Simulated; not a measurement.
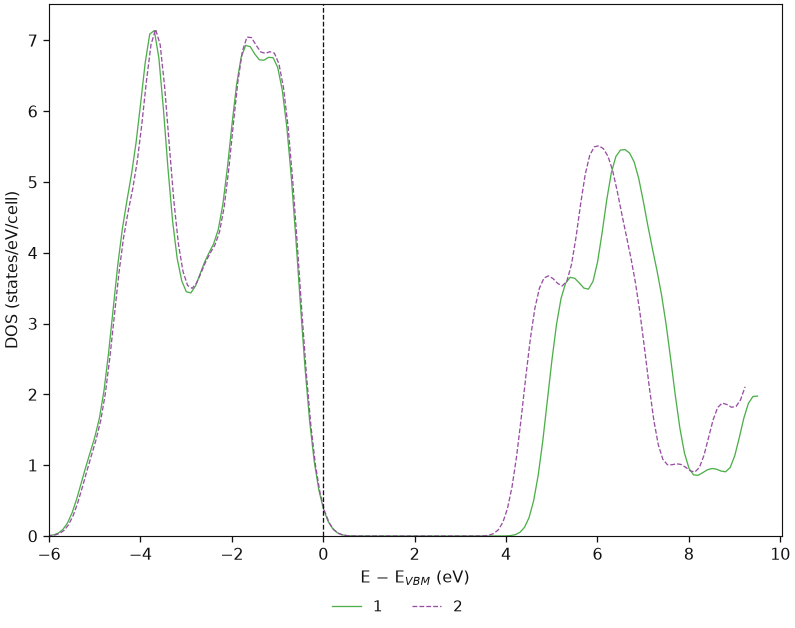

Total densities of states of rutile-type HfO₂, space group P4_2/mnm (No. 136), 6 atoms in the cell (a = 4.814 Å, c = 3.205 Å (tetragonal axes)), by two methods on the same cell. The DOS curves are built from the levels of the k mesh with Gaussians 0.55 eV wide, which also blur the band edges; ripples of that width can come from the mesh. Each is counted from its own valence-band top.

Which curve is which? The methods: PBE, r2SCAN.

1 is r2SCAN; 2 is PBE. r2SCAN gives a gap of 4.59 eV and PBE gives a gap of 4.04 eV.

Settings. r2SCAN: built-in PAW, no spin polarisation, no spin-orbit coupling, 6×6×8 k mesh, 500 eV cutoff, Fermi-Dirac smearing of 0.05 eV. PBE: built-in PAW, no spin polarisation, no spin-orbit coupling, 6×6×8 k mesh, 420 eV cutoff, Fermi-Dirac smearing of 0.05 eV.

Gaps are the smallest over all k points computed. The cell is at 9 GPa in PBE and 4 GPa in r2SCAN. Spin-orbit coupling is left out, which matters for Hf. LDA, GGA and most meta-GGA functionals understate gaps. The usual form of HfO2 is monoclinic. r2SCAN: the PAW data sets were made with another functional.

Wall time of the runs with 6 atoms in the input: r2SCAN band structure, 7.7 s on 2 threads of AMD EPYC 9R45 (Zen 5); PBE band structure, 21 s on 2 threads of Arm Neoverse N1. Each time covers all that its run computed. The hosts were shared with other jobs. The program was a development build.
